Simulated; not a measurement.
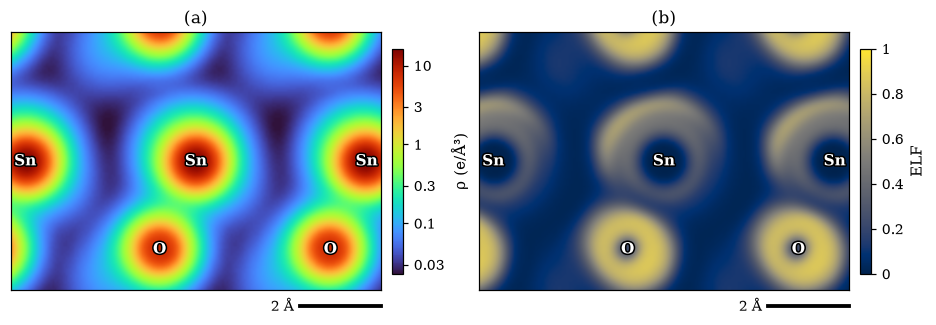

Figure. SnO. (a) valence electron density; (b) electron localisation function on the (100) plane of the conventional cell.

Space group P1; a cell that goes back to a database of computed crystals (as listed there, or changed since), not necessarily the ambient phase.

Theory: DFT LDA, plane waves, PAW.

In a PAW calculation such maps are meaningful between the atoms, not at the nuclei.

Input

```
crystal:
  lattice:
    - [3.355, 0.0, 0.0]
    - [0.0, 5.6741, 0.0]
    - [0.0, 0.0, 4.22197]
  atoms:
    - { symbol: Sn, position: [0.97518, 0.21201999999999996, 0.4841] }
    - { symbol: Sn, position: [0.4956900000000001, 0.7432099999999998, 0.00405] }
    - { symbol: O, position: [0.98432, 0.88245, 0.74468] }
    - { symbol: O, position: [0.4869899999999999, 0.12706, 0.21697] }
basis:
  ecutwfc: 450.0
kpoints:
  mp_grid:
    grid: [4, 2, 3]
hamiltonian:
  xc: lda
  pseudopotentials:
    kind: paw
scf:
  convergence:
    dr2_threshold: 1.0e-08
  occupations:
    method: fixed
output:
  write_density: true
  write_potential: true
  volumetric_format: npy
  elf: true
  cutoff_correction: 756.0
```

Launched as:

```sh
python scf_sno.py
```

Below, planes, directions and counts refer to the conventional cell (a = 3.35 Å, b = 4.22 Å, c = 5.67 Å, α = 90.00°, β = 90.00°, γ = 90.00°).

Question: Interpret the plot.

Answer: Atoms in the plane: Sn and O. Sn–O (2.36 Å): the density is about 0.37 e/Å³ at the midpoint; the ELF peaks at about 0.85 in the valence shell of O, 0.6 Å from its nucleus, and drops to about 0.20 between the two atoms: no localised pair shows between them. Between the atoms the lowest density in this plane is 0.02 e/Å³. The ELF also peaks beside O, away from the bonds: lone-pair regions.

Time and hardware: the run behind this (4 atoms in its input) needed 3.3 s on one thread of Arm Neoverse V1. The host was shared with other jobs. The program was a development build.
